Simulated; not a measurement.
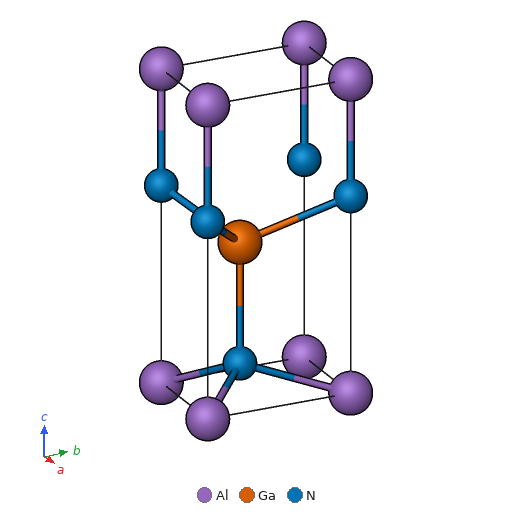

System: AlGaN₂, space group P3m1 (No. 156). The picture shows the conventional cell.

Starting cell:
```xyz
4
Lattice="3.0998 0.0000 0.0000 -1.5499 2.6845 0.0000 0.0000 0.0000 5.0187" Properties=species:S:1:pos:R:3 pbc="T T T"
Al    0.0000    0.0000    5.0176
Ga    1.5499    0.8948    2.4942
N     1.5499    0.8948    0.5592
N     0.0000    0.0000    3.1528
```

Computed with an electronic-structure code: harmonic phonon frequencies at the zone centre with atoms at rest in the given cell, without the long-range term of polar modes, the three translations left out, imaginary frequencies are negative; plane waves with PAW datasets, Γ-centred k mesh. Level: PBE, no spin polarisation.

```json
{"setting": "wave cutoff", "value": "420 eV"}
{"setting": "k mesh", "value": "12×12×6"}
{"setting": "occupations", "value": "fixed"}
{"setting": "pressure", "value": "15 GPa"}
{"setting": "phonon method", "value": "linear response"}
```

What does the calculation give for the zone-centre optical phonon frequencies (the three acoustic modes are left out)?

No frequency is imaginary, so the structure is stable to these displacements (zone-boundary modes weren't tested here). The highest mode lies at 748.0 cm⁻¹ (without the field of polar modes). The optical modes lie at 177.9 (×2), 437.9, 606.4 (×2), 630.0, 687.8 (×2), 748.0 cm⁻¹.

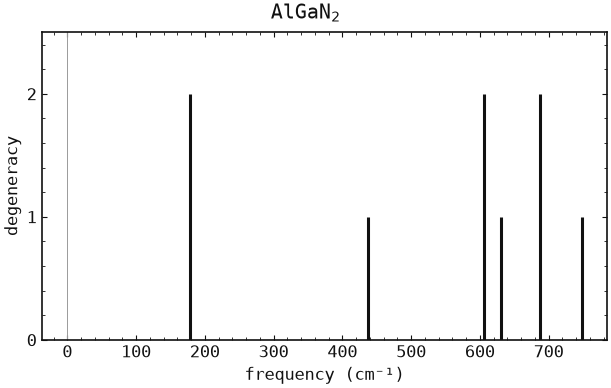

Run time: the PBE phonon run behind this took 5.2 min of wall time on one thread of Intel Xeon Platinum 8259CL (Skylake/Cascade Lake), with a peak memory of 1.5 GiB. Command: `dft run input.yaml --threads 1 --pin off --max-ram 3072MiB --backend cpu --events-out ev --progress --plain --runs-dir out`. The host was shared with other jobs. The program was a development build.
